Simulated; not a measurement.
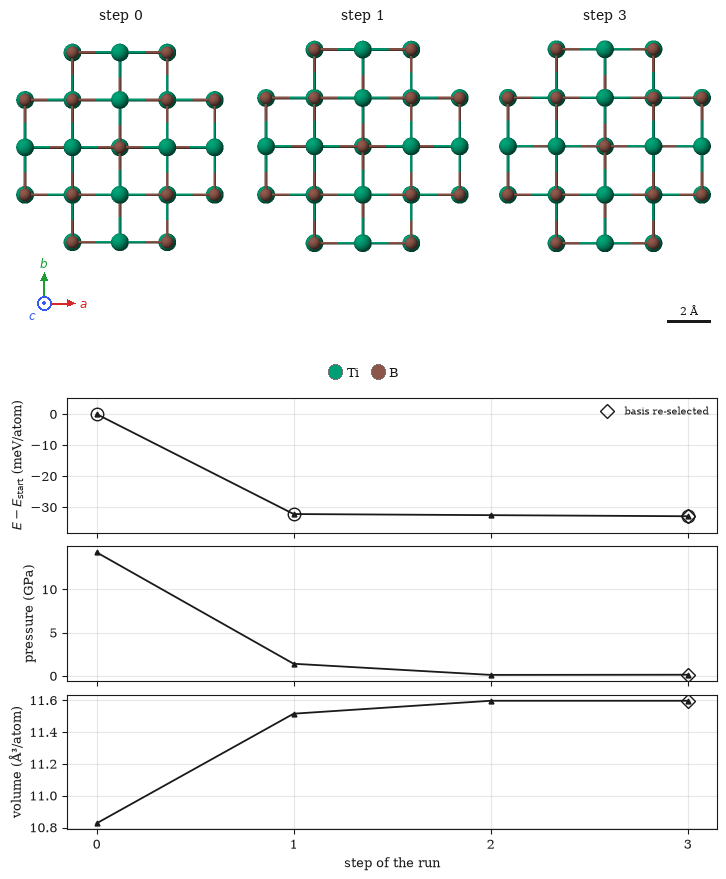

Frames of a relaxation of solid TiB (a generated structure, set up in Fm-3m) (coarse preliminary run), marked on the history of the run. The picture is a ball-and-stick view of the conventional cell (4 times the calculation's cell), seen along the c axis. Lengths and directions refer to the drawn axes.

Case: C → B on all its sites, cell and atoms relaxed.

All numbers below come from DFT r2SCAN, scalar-relativistic, plane waves, PAW. Set-up: plane-wave cutoff 500 eV; k-point mesh 8 × 8 × 8; occupations gaussian; smearing width 0.1 eV; no spin polarisation; cell and atoms relaxed; force threshold 0.05 eV/Å; at most 60 steps.

> Describe the path.

After 2 accepted moves (3 points after the start) the energy has fallen by 32.9 meV per atom. All forces vanish by symmetry, so only the cell relaxes. The pressure goes from 14.28 to 0.15 GPa. The SCF was repeated once at an unchanged geometry on a basis and grid sized afresh for the cell, which shifted the energy by 0.3 meV per atom at most. The atoms keep their places relative to the cell (all moves are under 0.005 Å). The drawn cell changes as follows: a = b = c 4.424 → 4.527 Å (+2.3 %); the volume changes by +7.1 %. Near-neighbour distances that change, for instance: Ti–Ti 3.129 → 3.201 Å, B–Ti 2.212 → 2.264 Å. The space group stays Fm-3m (No. 225). Energy changes below include the shifts from bases selected anew. From step 0 to 1: volume +6.4 %, energy −32.2 meV per atom. From step 1 to 3: volume +0.7 %, energy −0.7 meV per atom.

```json
{"step": "0", "E − E(0), meV/atom": "0.00", "pressure, GPa": "14.28", "volume, Å³/atom": "10.826", "note": ""}
{"step": "1", "E − E(0), meV/atom": "-32.18", "pressure, GPa": "1.42", "volume, Å³/atom": "11.516", "note": ""}
{"step": "2", "E − E(0), meV/atom": "-32.54", "pressure, GPa": "0.13", "volume, Å³/atom": "11.597", "note": ""}
{"step": "3", "E − E(0), meV/atom": "-32.89", "pressure, GPa": "0.15", "volume, Å³/atom": "11.597", "note": "same geometry, new basis"}
```

Timing: the r2SCAN cell relaxation behind this (2 atoms in its input) took 5.6 s (wall time) on one thread of virtual AMD Turin (Zen 5), with a peak memory of 0.4 GiB. Command: `dft run input.yaml --threads 1 --pin off --max-ram 2560MiB --backend cpu --events-out ev --progress --plain --runs-dir out`. The host was shared, so the time is rough. The program was a development build.
